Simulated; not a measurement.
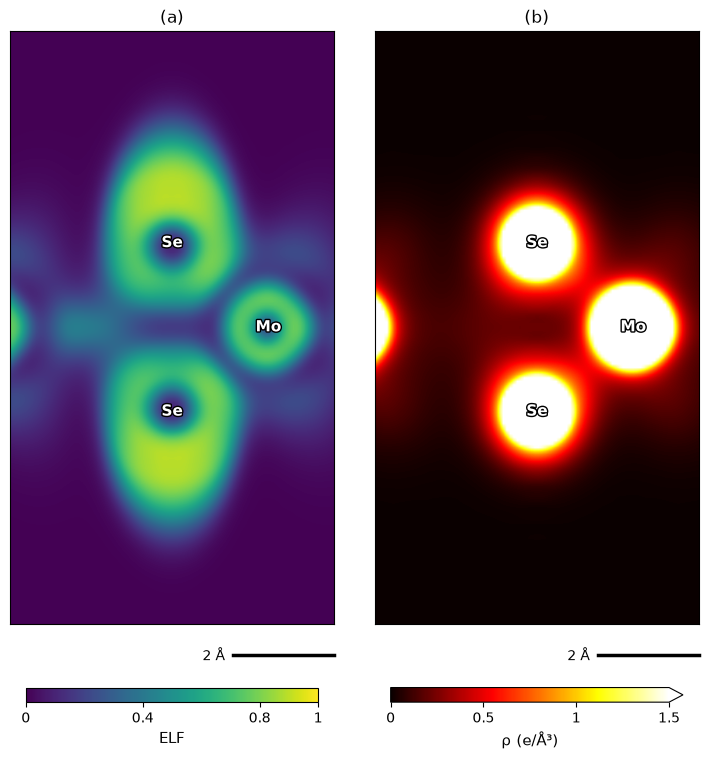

The picture shows: MoSe2 (slab). (a) ELF; (b) valence charge density (pseudo) on the (110) plane of the calculation cell, a cut from vacuum to vacuum.

Changed on purpose from its base cell (strain along x +0.008, atoms relaxed); computed without spin polarisation.

Method: DFT PBE+D3(BJ), scalar-relativistic, plane waves, PAW.

The calculation's input:

```
crystal:
  lattice:
    - [3.3085765196, 0.0, 0.0]
    - [-1.6542882598, 2.8425707503, 0.0]
    - [0.0, 0.0, 32.6970437026]
  atoms:
    - { symbol: Se, position: [0.3333333333, 0.6666666667, 0.4487716725] }
    - { symbol: Mo, position: [0.6666666667, 0.3333333333, 0.5] }
    - { symbol: Se, position: [0.3333333333, 0.6666666667, 0.5512283275] }
  periodic: [true, true, false]
basis:
  ecutwfc: 420
kpoints:
  mp_grid: { grid: [9, 9, 1] }
hamiltonian:
  xc: pbe
  dispersion: d3bj
scf:
  occupations: { method: gaussian, width: 0.02 }
output:
  forces: true
  stress: true
  eigenvalues: true
  write_density: true
  write_potential: true
  elf: true
  volumetric_format: npy
relax:
  adjacent_minimum: "off"
  f_tol: 0.003
  max_steps: 40
```

Launched as:

```sh
dft run input.yaml --threads 1 --pin off --max-ram 2560MiB --backend cpu --events-out ev --progress --plain --runs-dir out
```

The fields are those of the relaxed geometry.

Interpret the plot.

Answer.
- Atoms in the plane: Se and Mo.
- Mo–Se (2.53 Å): ρ at the midpoint is about 0.53 e/Å³; the ELF is about 0.50 at the midpoint.
- The density dies away to nearly zero in the vacuum.
- The features right at Mo lie inside the PAW spheres, where the map follows smoothed inner orbitals and isn't to be read closely.

Does the calculation give a band gap?

Answer. It is gapped, with a Kohn–Sham gap of 1.5 eV at the computed k-points (the band edges may lie off the mesh, which would make the gap smaller).

Time and hardware: a run of the PBE+D3(BJ) relaxation behind this (3 atoms in its input) took 2.2 min of wall time on one thread of Arm Neoverse V1, with a peak memory of 0.54 GiB. The host was shared with other jobs. The program was a development build.
